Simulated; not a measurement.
# Single-point calculation of Si23PC24 (part 1 of 2)

Si23PC24 (defect cell, 48 atoms in the cell), computed with DFT PBE, scalar-relativistic, plane waves, PAW, spin-polarised.

The structure derives from an entry of the Crystallography Open Database.

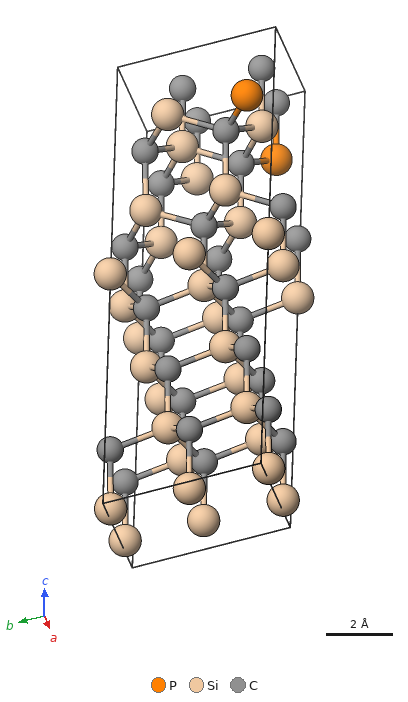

The structure (ball-and-stick view of the cell of the calculation, seen at an oblique angle). An atom can appear more than once, as a periodic image.

## Summary

```tsv
quantity	value
outcome	converged
electrons treated	193
free energy	−21408.6527 eV
Fermi energy	11.476 eV
gap on the k-point mesh	none (metallic)
net moment of the cell	0.40 μB
integrated absolute moment	0.44 μB
largest force (length of the vector)	0.192 eV/Å
hardware	4 threads of Arm Neoverse V2, 24 GiB of memory available, shared host
wall time	3.1 min (CPU time 12 min)
peak memory	2.4 GiB
```

The k-point mesh is coarse for a cell of this size, so the results may not be converged.

## Input file
```yaml
crystal:
  lattice:
    - [-6.1556, 0.0, 0.0]
    - [-3.0778, -5.335, 0.0]
    - [-3.0778, 0.0, 15.1219]
  atoms:
    - { symbol: P, position: [0.989845732, 0.166130048, 0.8570037926], spin: 0.2 }
    - { symbol: Si, position: [0.4871718967, 0.1641838568, 0.8591961645] }
    - { symbol: Si, position: [0.9852307469, 0.6670034886, 0.8587975212] }
    - { symbol: Si, position: [0.487451399, 0.6680795155, 0.859473317] }
    - { symbol: Si, position: [0.9050392511, 0.8327285324, 0.3573424791] }
    - { symbol: Si, position: [0.4050792781, 0.8326344577, 0.3574946535] }
    - { symbol: Si, position: [0.9047485559, 0.3331715099, 0.3574715735] }
    - { symbol: Si, position: [0.4048339425, 0.3331218712, 0.357591845] }
    - { symbol: Si, position: [0.9875272754, 0.4999933682, 0.524589118] }
    - { symbol: Si, position: [0.4874462056, 0.4997519225, 0.5255149983] }
    - { symbol: Si, position: [0.987586951, -0.0001909316, 0.5245070666] }
    - { symbol: Si, position: [0.4878949666, -0.0003282166, 0.5246323771] }
    - { symbol: Si, position: [0.7370455561, 0.5018381452, 0.0234370739] }
    - { symbol: Si, position: [0.2389366154, 0.4994235256, 0.0236531853] }
    - { symbol: Si, position: [0.7371312136, 0.9985668346, 0.0236410639] }
    - { symbol: Si, position: [0.2412168776, 0.998079617, 0.023213343] }
    - { symbol: Si, position: [0.7374004809, 0.8331272917, 0.6918992999] }
    - { symbol: Si, position: [0.2354670656, 0.8358495841, 0.6914059765] }
    - { symbol: Si, position: [0.7402906128, 0.3314443637, 0.691444645] }
    - { symbol: Si, position: [0.2357910154, 0.3322563603, 0.691388277] }
    - { symbol: Si, position: [0.8219112908, 0.1661059007, 0.1910196914] }
    - { symbol: Si, position: [0.3217710544, 0.1664781137, 0.1905049494] }
    - { symbol: Si, position: [0.8225176588, 0.6657748297, 0.1904294289] }
    - { symbol: Si, position: [0.3219691331, 0.665883026, 0.1903255351] }
    - { symbol: C, position: [0.9240978115, 0.5002837455, 0.6501929512] }
    - { symbol: C, position: [0.4236201655, 0.4998636678, 0.6527303956] }
    - { symbol: C, position: [0.9242002076, 0.999833155, 0.6501134129] }
    - { symbol: C, position: [0.4247833315, 0.9996729754, 0.6502592401] }
    - { symbol: C, position: [0.6770671143, 0.4979628364, 0.1488357374] }
    - { symbol: C, position: [0.176053714, 0.4992875009, 0.1492633399] }
    - { symbol: C, position: [0.6769462903, -2.54274e-05, 0.1489793248] }
    - { symbol: C, position: [0.1750295436, 1.10122e-05, 0.1488185144] }
    - { symbol: C, position: [0.9276227787, 0.1662443081, 0.9780710377], spin: 0.2 }
    - { symbol: C, position: [0.4255800365, 0.1662090549, 0.9828911168] }
    - { symbol: C, position: [0.9254773907, 0.6663185519, 0.982786761] }
    - { symbol: C, position: [0.4254123114, 0.6661747924, 0.9829867198] }
    - { symbol: C, position: [0.8421385311, 0.8329703218, 0.4826628461] }
    - { symbol: C, position: [0.3421518414, 0.832604678, 0.4830825893] }
    - { symbol: C, position: [0.8416107818, 0.3333387915, 0.4829853411] }
    - { symbol: C, position: [0.3420191993, 0.333321318, 0.4831689286] }
    - { symbol: C, position: [0.6744068626, 0.8332167992, 0.8168078814] }
    - { symbol: C, position: [0.1701429085, 0.8411324125, 0.817825832], spin: 0.2 }
    - { symbol: C, position: [0.6824891906, 0.3289420719, 0.8179728964], spin: 0.2 }
    - { symbol: C, position: [0.1703680646, 0.3293616162, 0.8177020631], spin: 0.2 }
    - { symbol: C, position: [0.7589628264, 0.1662173841, 0.316129543] }
    - { symbol: C, position: [0.2591341368, 0.1659672773, 0.3160311681] }
    - { symbol: C, position: [0.7589219153, 0.6662362955, 0.3157628755] }
    - { symbol: C, position: [0.259333639, 0.666220883, 0.3157482367] }
magnetization:
  spin_polarized: true
basis:
  ecutwfc: 420
  fft_grid_basis: typed
kpoints:
  mp_grid: { grid: [2, 2, 2] }
hamiltonian:
  xc: pbe
  pseudopotentials: { kind: paw }
scf:
  occupations: { method: gaussian, width: 0.05 }
output:
  forces: true
  stress: false
  eigenvalues: true
  bader: true
  write_density: true
  volumetric_format: npy
  populations: true
```

Launch command:
```bash
dft run input.yaml --threads 4 --pin off --max-ram 10240MiB --backend cpu --events-out ev --progress --plain --runs-dir out
```

## The program's output
```
Engine: dft, aarch64-unknown-linux-gnu
Pseudopotentials: kind: paw
Pseudopotential: P, paw, valence charge 5, recommended cutoff 420 eV (normal), P.paw
Pseudopotential: Si, paw, valence charge 4, recommended cutoff 420 eV (normal), Si.paw
Pseudopotential: C, paw, valence charge 4, recommended cutoff 420 eV (normal), C.paw
Functional definition: PBE
  parameter kappa = 0.804
  parameter beta = 0.06672455060314922
  exchange = pbe_x(kappa = kappa, mu = beta*pi^2/3)
  correlation = pbe_c(beta = beta)
Crystal: 48 atoms, lattice volume = 496.605 Å³
Basis set: ecut = 420 eV, 9737 PW (Γ), exchange–correlation on 90×90×216 points (8 copies of the dense FFT grid, shifted against one another)
Bands: 145, of which v1, the nominal top of the filled ones, is band 97 counted from 1 (96 counted from 0)
Symmetry: 1 space group operations
Space group: P1 (ITA 1), of the structure as read, at distance tolerance 7.9e-5 Å
Magnetic group: BNS 1.1 (UNI 1), of the structure as read, at distance tolerance 7.9e-5 Å
k-points: 8
Non-local potential: P, projectors of the file, l = 0: 2, l = 1: 2, l = 2: 2
Non-local potential: Si, projectors of the file, l = 0: 2, l = 1: 2, l = 2: 2
Non-local potential: C, projectors of the file, l = 0: 2, l = 1: 2, l = 2: 1
PAW form: soft (Blöchl's): semilocal exchange-correlation on the pseudo side does not see the compensation charge
PAW one-centre angular grid: P, 110 points (default); XC on 64 Gauss nodes
PAW one-centre angular grid: Si, 110 points (default); XC on 64 Gauss nodes
PAW one-centre angular grid: C, 110 points (default); XC on 64 Gauss nodes
Initial density: superposition of atomic densities (chi_scale 0.1, normalization cell)
Starting moments: Σ|m| = 1 μB on 5 of 48 sites
Initial wavefunctions: pseudopotential atomic-orbital guess
Functional: x = pbe(κ = 0.804, μ = 0.2195149727645171), c = pbe(β = 0.06672455060314922)
SCF iter   1: F=—  HF=-21451.076862 eV  |F-HF|=—  |Δ(HF+E_count)|=         —  Δρ=7.65e-2 (↑7.51e-2 ↓7.65e-2)  dr2=1.40e2  dr2_m=5.04e-2  M=0.116 μB ∫|m|=0.200 μB  β_m=0.30  ethr=3.10e-3  ⟨swp⟩=6.8  Hψ=11213  notcnv=0  defer=194
preconditioner: auto → Kerker (q_TF=auto, 2.331 Å⁻¹)  [metal: Δε(μ)=0.035 eV  Ē_g=12.888 eV  σ=0.050 eV  W_gap=0.38  n_scr=102 (ndim 8)  ℏωp=23.1 eV  f_vac=0.000  D(μ)=10.09/eV (n_scr^D=54)]
spin=Collinear: Kerker preconditioning applied to the charge; magnetization (m = ρ↑ − ρ↓) channel mixes plain (no charge-response kernel on spin).
SCF iter   2: F=—  HF=-21424.689499 eV  |F-HF|=—  |Δ(HF+E_count)|=    2.64e1  Δρ=4.75e-2 (↑4.65e-2 ↓4.75e-2)  dr2=5.43e1  dr2_m=2.59e-2  M=0.116 μB ∫|m|=0.174 μB  β_m=0.30  ethr=3.10e-3  ⟨swp⟩=3.0  Hψ=4379  notcnv=0  defer=656
SCF iter   3: F=—  HF=-21408.919464 eV  |F-HF|=—  |Δ(HF+E_count)|=    1.58e1  Δρ=1.53e-2 (↑1.53e-2 ↓1.52e-2)  dr2=2.94e0  dr2_m=1.40e-2  M=0.133 μB ∫|m|=0.174 μB  β_m=0.30  ethr=3.10e-3  ⟨swp⟩=3.8  Hψ=4385  notcnv=0  defer=656
SCF iter   4: F=—  HF=-21408.602407 eV  |F-HF|=—  |Δ(HF+E_count)|=   3.17e-1  Δρ=4.43e-3 (↑4.43e-3 ↓4.27e-3)  dr2=2.99e-1  dr2_m=7.50e-3  M=0.135 μB ∫|m|=0.166 μB  β_m=0.30  ethr=1.53e-3  ⟨swp⟩=2.0  Hψ=2739  notcnv=0  defer=656
SCF iter   5: F=—  HF=-21408.635759 eV  |F-HF|=—  |Δ(HF+E_count)|=   3.34e-2  Δρ=2.08e-3 (↑2.02e-3 ↓2.08e-3)  dr2=5.50e-2  dr2_m=4.09e-3  M=0.138 μB ∫|m|=0.163 μB  β_m=0.30  ethr=1.55e-4  ⟨swp⟩=3.0  Hψ=3323  notcnv=0  defer=656
SCF iter   6: F=—  HF=-21408.653555 eV  |F-HF|=—  |Δ(HF+E_count)|=   1.78e-2  Δρ=8.98e-4 (↑8.98e-4 ↓6.65e-4)  dr2=5.44e-3  dr2_m=2.27e-3  M=0.143 μB ∫|m|=0.163 μB  β_m=0.30  ethr=2.85e-5  ⟨swp⟩=2.0  Hψ=3328  notcnv=0  defer=656
SCF iter   7: F=—  HF=-21408.651973 eV  |F-HF|=—  |Δ(HF+E_count)|=   1.58e-3  Δρ=6.33e-4 (↑6.33e-4 ↓5.26e-4)  dr2=3.89e-3  dr2_m=1.27e-3  M=0.149 μB ∫|m|=0.166 μB  β_m=0.30  ethr=2.82e-6  ⟨swp⟩=1.5  Hψ=2056  notcnv=0  defer=656
Mixer restart at iter 7: flushing history
spin-set hold released at iteration 7 (site moments contracting): the magnetisation degrees of freedom join the quasi-Newton model from the next iteration; the mixer history was flushed
SCF iter   8: F=—  HF=-21408.651428 eV  |F-HF|=—  |Δ(HF+E_count)|=   5.45e-4  Δρ=4.70e-4 (↑4.70e-4 ↓4.03e-4)  dr2=3.13e-3  dr2_m=7.24e-4  M=0.156 μB ∫|m|=0.171 μB  β_m=0.65  ethr=2.01e-6  ⟨swp⟩=1.0  Hψ=1664  notcnv=0  defer=656
SCF iter   9: F=—  HF=-21408.651401 eV  |F-HF|=—  |Δ(HF+E_count)|=   2.65e-5  Δρ=1.09e-4 (↑9.34e-5 ↓1.09e-4)  dr2=1.24e-3  dr2_m=3.52e-5  M=0.200 μB ∫|m|=0.213 μB  β_m=0.82  ethr=1.62e-6  ⟨swp⟩=2.0  Hψ=3173  notcnv=0  defer=656
SCF iter  10: F=—  HF=-21408.651838 eV  |F-HF|=—  |Δ(HF+E_count)|=   4.36e-4  Δρ=1.08e-4 (↑1.08e-4 ↓1.08e-4)  dr2=3.44e-4  dr2_m=4.25e-5  M=0.282 μB ∫|m|=0.301 μB  β_m=0.91  ethr=6.43e-7  ⟨swp⟩=2.0  Hψ=3185  notcnv=0  defer=656
SCF iter  11: F=—  HF=-21408.652430 eV  |F-HF|=—  |Δ(HF+E_count)|=   5.92e-4  Δρ=8.19e-5 (↑8.09e-5 ↓8.19e-5)  dr2=1.88e-4  dr2_m=1.57e-5  M=0.366 μB ∫|m|=0.395 μB  β_m=0.96  ethr=1.78e-7  ⟨swp⟩=2.2  Hψ=3217  notcnv=0  defer=656
SCF iter  12: F=—  HF=-21408.652496 eV  |F-HF|=—  |Δ(HF+E_count)|=   6.62e-5  Δρ=4.76e-5 (↑4.76e-5 ↓4.08e-5)  dr2=6.04e-5  dr2_m=5.30e-6  M=0.381 μB ∫|m|=0.414 μB  β_m=0.98  ethr=9.74e-8  ⟨swp⟩=2.0  Hψ=3181  notcnv=0  defer=656
SCF iter  13: F=—  HF=-21408.652674 eV  |F-HF|=—  |Δ(HF+E_count)|=   1.77e-4  Δρ=1.39e-5 (↑1.11e-5 ↓1.39e-5)  dr2=1.54e-5  dr2_m=1.91e-7  M=0.402 μB ∫|m|=0.440 μB  β_m=0.99  ethr=3.13e-8  ⟨swp⟩=2.1  Hψ=3868  notcnv=0  defer=656
SCF iter  14: F=—  HF=-21408.652672 eV  |F-HF|=—  |Δ(HF+E_count)|=   1.35e-6  Δρ=5.77e-6 (↑5.77e-6 ↓4.62e-6)  dr2=5.60e-6  dr2_m=7.39e-8  M=0.398 μB ∫|m|=0.436 μB  β_m=0.99  ethr=7.97e-9  ⟨swp⟩=2.0  Hψ=3092  notcnv=0  defer=656
SCF iter  15: F=—  HF=-21408.652672 eV  |F-HF|=—  |Δ(HF+E_count)|=   4.31e-8  Δρ=3.04e-6 (↑3.04e-6 ↓2.93e-6)  dr2=1.57e-6  dr2_m=1.08e-8  M=0.401 μB ∫|m|=0.440 μB  β_m=0.99  ethr=2.90e-9  ⟨swp⟩=2.0  Hψ=3192  notcnv=0  defer=656
SCF iter  16: F=—  HF=-21408.652672 eV  |F-HF|=—  |Δ(HF+E_count)|=   2.88e-7  Δρ=2.97e-6 (↑2.97e-6 ↓2.70e-6)  dr2=2.88e-7  dr2_m=2.18e-8  M=0.401 μB ∫|m|=0.440 μB  β_m=0.99  ethr=8.16e-10  ⟨swp⟩=2.1  Hψ=2716  notcnv=0  defer=656
SCF iter  17: F=—  HF=-21408.652672 eV  |F-HF|=—  |Δ(HF+E_count)|=   1.44e-7  Δρ=6.90e-7 (↑6.90e-7 ↓6.10e-7)  dr2=4.23e-8  dr2_m=2.65e-10  M=0.400 μB ∫|m|=0.439 μB  β_m=1.00  ethr=5.18e-11  ⟨swp⟩=18.3  Hψ=17503  notcnv=0
SCF iter  18: F=—  HF=-21408.652672 eV  |F-HF|=—  |Δ(HF+E_count)|=   2.41e-8  Δρ=7.27e-7 (↑7.27e-7 ↓7.05e-7)  dr2=3.21e-9  dr2_m=2.11e-9  M=0.401 μB ∫|m|=0.439 μB  β_m=1.00  ethr=2.19e-11  ⟨swp⟩=3.0  Hψ=5474  notcnv=0
SCF iter  19: F=-21408.652672 eV  HF=-21408.652672 eV  |F-HF|=2.91e-11  |Δ(HF+E_count)|=   1.89e-8  Δρ=1.79e-7 (↑1.73e-7 ↓1.79e-7)  dr2=5.20e-10  dr2_m=9.03e-11  M=0.400 μB ∫|m|=0.439 μB  ethr=1.66e-12  ⟨swp⟩=3.0  Hψ=5447  notcnv=0
SCF 1 converged in 19 iterations: F = -21408.652672 eV  dr2 = 5.20e-10
  greatest PAW one-centre occupation: 0.758 electrons in one spin orbital (limit 2), on the P atom at site 0 (counted from 0), in its partial waves of l = 0
```

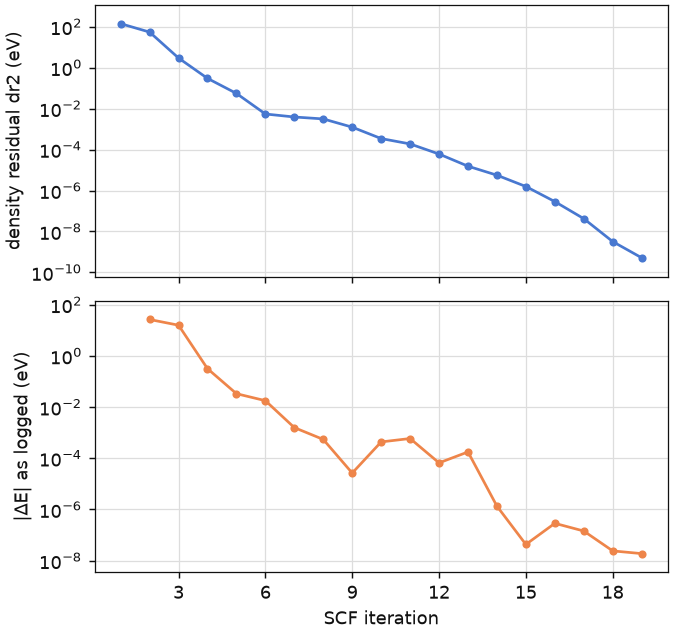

Convergence of the self-consistent field: density residual dr2 and size of the energy change against the SCF iteration. The residual falls at every step.

```
SCF converged after 19 iterations
Magnetization: 0.4004 μB (96.7002 up, 96.2998 down)
Absolute magnetization: 0.4405 μB (∫|ρ↑−ρ↓|, with the PAW one-centre terms)
Spin contamination: 0.0012 ħ² per cell (⟨S²⟩ above its minimum at these occupations)
Per-site moments (μB) at R_I (Å): [(0.007586566689262323, 0.7538253320167326), (0.005525300993235862, 0.7716019548614214), (0.005784362016608692, 0.7734345618425381), (0.0053727310123550835, 0.7704676786116399), (0.00018221101408993448, 0.7776277923645621), (0.000624273088774083, 0.7772441771359884), (0.0005858486930212762, 0.7773347560480094), (0.0006546464290783744, 0.7775565681120149), (9.792236054090963e-5, 0.7777986333986884), (0.0001306978127111551, 0.7786474153575295), (0.00010889054650826892, 0.777961841954871), (0.00012891847156043477, 0.7781271096533549), (0.0023646616688365895, 0.7722867694221329), (0.0023414736253227924, 0.7748723191925966), (0.002361271062678848, 0.7730464371161263), (0.002431877857797661, 0.7723325180479704), (0.0012967192273810695, 0.7766042856707431), (0.0017556623521348025, 0.7741376563349962), (0.0017885195707837511, 0.7740020279365016), (0.0017727885912164009, 0.7747244162040963), (-1.3400944568401223e-5, 0.7761102207925835), (0.0006246224683707137, 0.7762759927854316), (0.0006034860268285467, 0.7760203489503985), (0.0006421187942132218, 0.7759911081179591), (0.0020971551358414634, 0.774300838273383), (-0.0009851015119935116, 0.7775208981596703), (0.0022576269145451328, 0.7740020279365016), (0.0019837797007491425, 0.7751990259232141), (0.0017017815485343485, 0.7762714608119844), (-0.0001914623983747996, 0.7759911081179591), (0.002007722969220839, 0.7761102207925835), (0.0018701454188421677, 0.7762452321752411), (-0.0016359013652984227, 0.7552027082315476), (0.0015583922051605188, 0.7716019548614214), (0.0013609615341041335, 0.7734345618425381), (0.001823108151189394, 0.7704676786116399), (-0.00020015118890088333, 0.777961841954871), (0.0013243029411653443, 0.7781271096533549), (0.0010999243657903923, 0.7777986333986884), (0.0013768218692471483, 0.7782654052874814), (-0.004322935760318655, 0.7746335036484533), (0.0040070913898015035, 0.7558314370898987), (0.0032866570876687396, 0.7590361811072466), (0.004406302029162057, 0.7538253320167326), (-0.0001570003735868383, 0.7773347560480094), (0.0006405950068464728, 0.7778220009551544), (0.0007365607653546978, 0.7772441771359884), (0.0007570749790056765, 0.7773901299580276)]
Free energy (F): -21408.652672 eV
Harris-Foulkes:  -21408.652672 eV  (|F-HF|=2.91e-11)
Internal energy: -21408.647556 eV  (E = F + TS)
E sigma→0 (E₀):  -21408.650114 eV
Entropy (-TS):   -0.005116 eV (-0.107 meV/atom)
Fermi energy:    11.476067 eV
--- Per-component energies (eV) ---
  E_band       = 693.178238
  E_kinetic    = 3289.813152
  E_local      = -2550.012754  (includes V_loc(G=0)·N_el)
  E_nonlocal   = 1247.737817
  E_hartree    = 784.712524
  E_xc         = -2537.348979
  E_vxc        = -2637.786701  (∫ρ·V_xc dr)
  E_paw        = -14746.366140  (= ΣΔE_a)
  E_vpaw       = -225.998682  (= ΣTr[D̂ρ^β])
  E_aug_tail   = 0.000301  (compensation charges beyond the density's cutoff)
  E_ewald      = -6897.183477
  E_smearing   = -0.005116  (= −TS)
  E_closure    = 0.000000  (closes the sum)
  Σ components = -21408.652672   (vs F -21408.652672, Δ=0.00e0)
```
